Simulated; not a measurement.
A structure file:

```xyz
3
Lattice="2.8194 0.0000 0.0000 -1.4097 2.4417 0.0000 0.0000 0.0000 7.2216" Properties=species:S:1:pos:R:3 pbc="T T T"
Al    0.0000    0.0000    0.0000
Al    1.4097    0.8139    2.4072
Al    0.0000    1.6278    4.8144
```

Q: Before looking at a picture, describe the arrangement of atoms.

A: The element is aluminium. It is rhombohedral (trigonal R), space group R-3m (No. 166). The cell holds three atoms. The coordination, counted out to bonding distance, is Al 12.

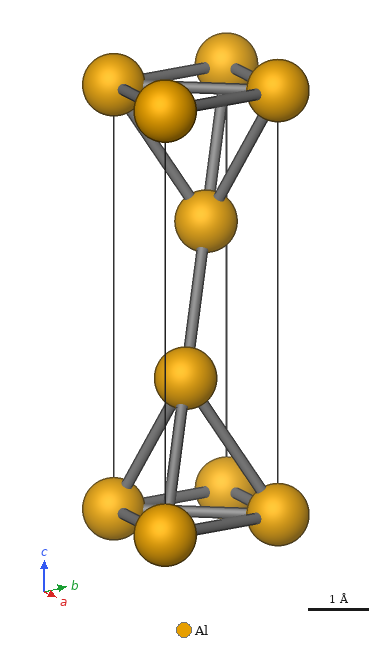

Structure drawing (ball-and-stick), viewed slightly off an axis. The frame is the conventional unit cell; atoms at its boundary are shown with their periodic copies. Colours: aluminium orange.

The structure was taken from a structure as deposited in the Crystallography Open Database. The cell was then strained or its atoms displaced on purpose. It went into a calculation with the program.

Cost: the run behind this took 5.7 s of wall time on one thread of Intel Xeon Platinum 8488C (Sapphire Rapids), with a peak memory of 0.3 GiB. The host was shared, so the time is rough. The program was a development build.
